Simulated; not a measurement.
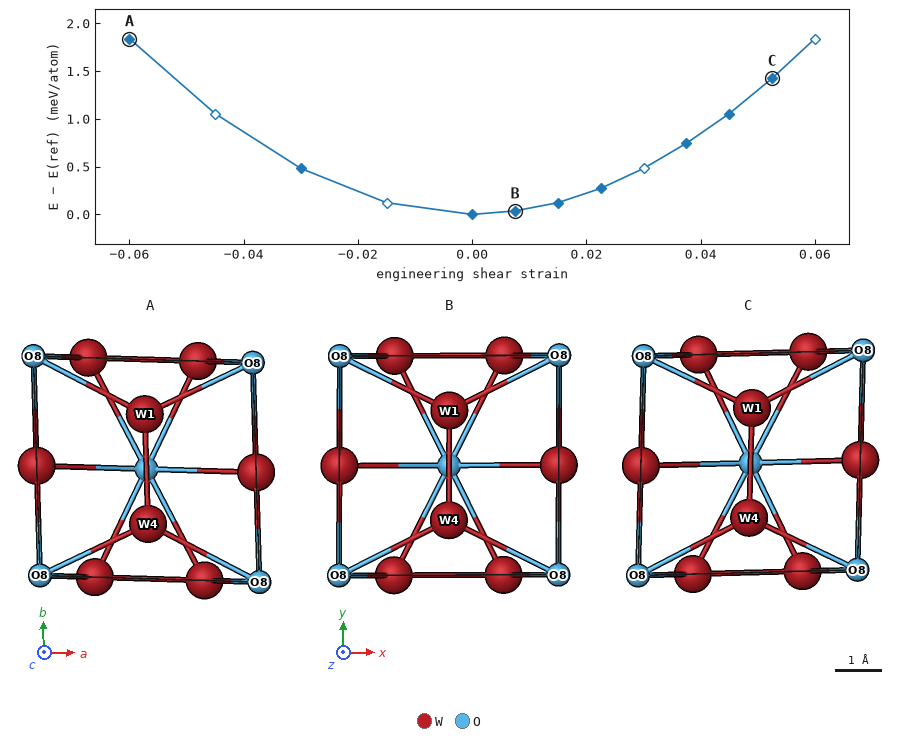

A crystal of W₃O (Pm-3n): the cell is strained in shear in the xy plane, with the atoms kept at their fractional coordinates. x, y and z are the Cartesian axes of the input. The lettered frames are marked on the plot. Hollow markers are points alike by symmetry, not computed again. The picture is a ball-and-stick view of the cell of the calculation, seen along the c axis.

Method: DFT PBEsol, scalar-relativistic, plane waves, PAW. Settings: plane-wave cutoff 420 eV; k-point mesh 8 × 8 × 8; occupations gaussian; smearing width 0.15 eV; no spin polarisation. Energies (free energies at the smearing named) are counted from the relaxed crystal.

Question: Read off the main features of the energy profile.

Answer: Of the computed points the lowest is at the strain 0.00, 0.00 meV/atom. The curvature at zero strain, (1/V) d²E/dε², is about 12 GPa; it is C₆₆ with clamped ions. The distortion takes the space group from Pm-3n to Cccm. At the strain −0.06 the cell of the drawing goes a 4.831 → 4.834 Å, b 4.831 → 4.834 Å, γ 90.0° → 93.4°.

Time and hardware: 9 of the runs behind this (PBEsol single point; inputs of 8 atoms) took 26 to 49 s of wall time each (median 35 s), on 2 threads of Intel Xeon at 2.5 GHz (Skylake/Cascade Lake). The hosts were shared, so the times are rough. The program was a development build.
